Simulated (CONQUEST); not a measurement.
## CrClO: 7 runs along one coordinate

System: CrClO (6 atoms in the cell).
Method: Kohn-Sham DFT of a periodic cell, PBE, PseudoDojo NC PBE, spin-polarised (CONQUEST 1.3).

The 7 runs differ only in the geometry, by an even scaling of the cell at fixed fractional positions. The structure derives from a Materials Project entry.

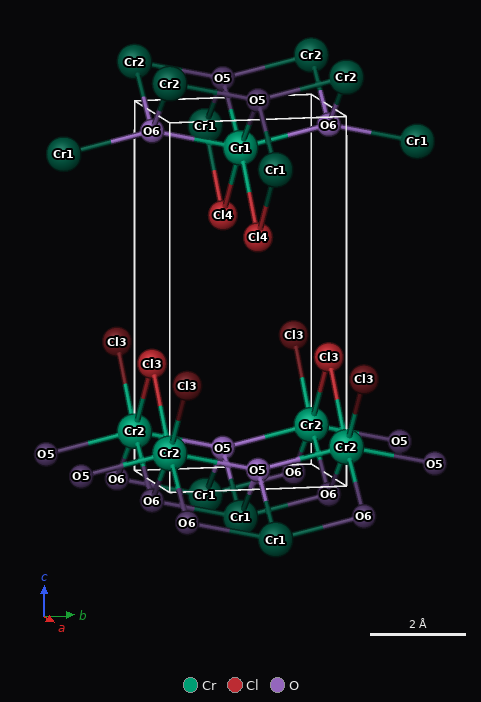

Figure 1. The structure of run 4 (ball-and-stick view of the cell of the calculation, seen slightly off an axis; neighbours outside the cell are drawn fainter; atoms are numbered from 1 in the order of the input).

## Input of run 4
```
IO.Title CrClO
IO.Coordinates coords.dat
IO.FractionalAtomicCoords T
IO.Iprint 2
IO.Iprint_init 1
General.NumberOfSpecies 3
General.PseudopotentialType hamann
AtomMove.TypeOfRun static
AtomMove.FullStress T
Grid.PointsAlongX 36
Grid.PointsAlongY 48
Grid.PointsAlongZ 96
DM.SolutionMethod diagon
Diag.MPMesh T
Diag.GammaCentred T
Diag.MPMeshX 6
Diag.MPMeshY 5
Diag.MPMeshZ 3
Diag.kT 0.00183747
minE.SCTolerance 1e-6
SC.MaxIters 100
IO.AtomChargeOutput T
Spin.SpinPolarised T
Spin.FixSpin F
SC.LinearMixingFactor 0.3
SC.MaxPulay 8
%block ChemicalSpeciesLabel
1 52.000 Cr
2 35.450 Cl
3 16.000 O
%endblock
%block Cr
Atom.SpinNeUp 8.5000
Atom.SpinNeDn 5.5000
%endblock
%block Cl
Atom.SpinNeUp 3.5000
Atom.SpinNeDn 3.5000
%endblock
%block O
Atom.SpinNeUp 3.0000
Atom.SpinNeDn 3.0000
%endblock
```

Command:
```bash
OMP_NUM_THREADS=1 Conquest
```

Lattice vectors (Å) and fractional positions of run 4:
```
   3.190076    0.000000    0.000000
   0.000000    3.866561    0.000000
   0.000000    0.000000    7.952460
Cr  0.500000  0.500000  0.893960
Cr  0.000000  0.000000  0.106040
Cl  0.500000  0.000000  0.318578
Cl  0.000000  0.500000  0.681422
O   0.000000  0.500000  0.052182
O   0.500000  0.000000  0.947818
```

Run 2 has the same physical settings and fractional positions; its lattice vectors (Å) are:
```
   3.146961    0.000000    0.000000
   0.000000    3.814303    0.000000
   0.000000    0.000000    7.844982
```

## Results, with one run withheld

```tsv
run	volume per atom (Å³)	free energy per atom, from the lowest run given (meV)	pressure (GPa)	gap on the mesh (eV)
1	15.368	31.37	9.29	0.74
2	15.694	?	?	?
3	16.021	5.08	3.70	0.68
4	16.348	0.25	1.23	0.65
5	16.675	0.00	−0.94	0.62
6	17.002	4.11	−3.07	0.59
7	17.329	12.32	−4.85	0.56
```

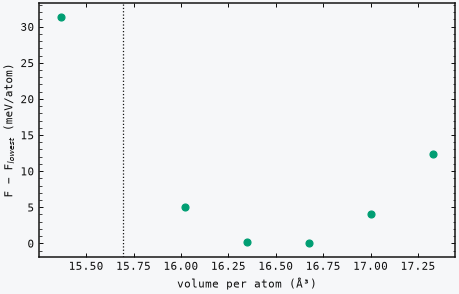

Figure 2. Free energy per atom of the runs given; the dotted line marks run 2.

Fit the runs given and predict run 2.

A cubic polynomial in V^(−2/3) (the Birch–Murnaghan form), fitted to the 6 runs given, misses them by at most 0.08 meV per atom. With x = V^(−2/3) − 0.15469 Å⁻², it reads F = −0.3292 + 593.7 x + 5.4892e+05 x² − 2.834e+05 x³ (meV per atom). At run 2 it gives 15.37 meV per atom, and the run itself gives 15.46. The slope of the fit gives a pressure −dF/dV of 6.39 GPa there, and the run prints 6.44 GPa. The fit has its minimum at 16.523 Å³ per atom, where V d²F/dV² gives 113 GPa. Cell shape and fractional positions are held, so this is the stiffness under even scaling; the relaxed bulk modulus wasn't computed and can be far lower in a crystal of layers, chains or molecules like this one. The gap on the mesh goes, without turning, from 0.74 eV in run 1 to 0.56 eV in run 7; run 2 has 0.71 eV. These are gaps of this functional on this mesh, which can miss the band edges; they aren't the measured gap.

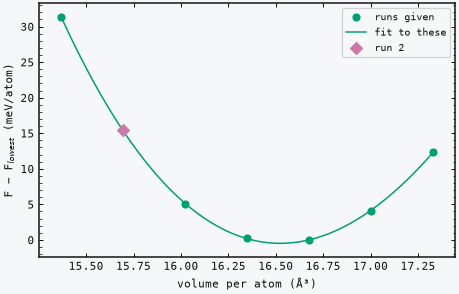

Figure 3. The fit and the withheld run.

## Some lines of the output (run 2)
```
[...]
          DFT Total Energy                 :      -244.006788657700866 Ha
          Free Energy (E-TS)               :      -244.006840110690177 Ha
          DFT Total Energy                 :      -244.006834069143423 Ha
          Free Energy (E-TS)               :      -244.006840012355468 Ha
          DFT Total Energy                 :      -244.006837839103611 Ha
          Free Energy (E-TS)               :      -244.006839746620244 Ha
          DFT Total Energy                 :      -244.006838483230979 Ha
          Free Energy (E-TS)               :      -244.006839753602748 Ha
          DFT Total Energy                 :      -244.006838390274140 Ha
          Free Energy (E-TS)               :      -244.006839652863334 Ha
          DFT Total Energy                 :      -244.006838679233994 Ha
      | Free Energy as E-TS      =      -244.006839652863334 Ha
      |* DFT total energy        =      -244.006838679233994 Ha
    force: Average pressure:      6.43969186 GPa
```

Notes: Semilocal DFT without U tends to delocalise the d electrons of such compounds and to underestimate the gap. With a small basis of atomic orbitals these values can differ much from converged plane-wave results.

Run times: 7 timed runs behind this (PBE equation of state) took 1.8 to 2.4 min of wall time each (median 2.1 min), on one thread of Intel Xeon 6975P-C (Granite Rapids). The hosts were shared with other jobs.
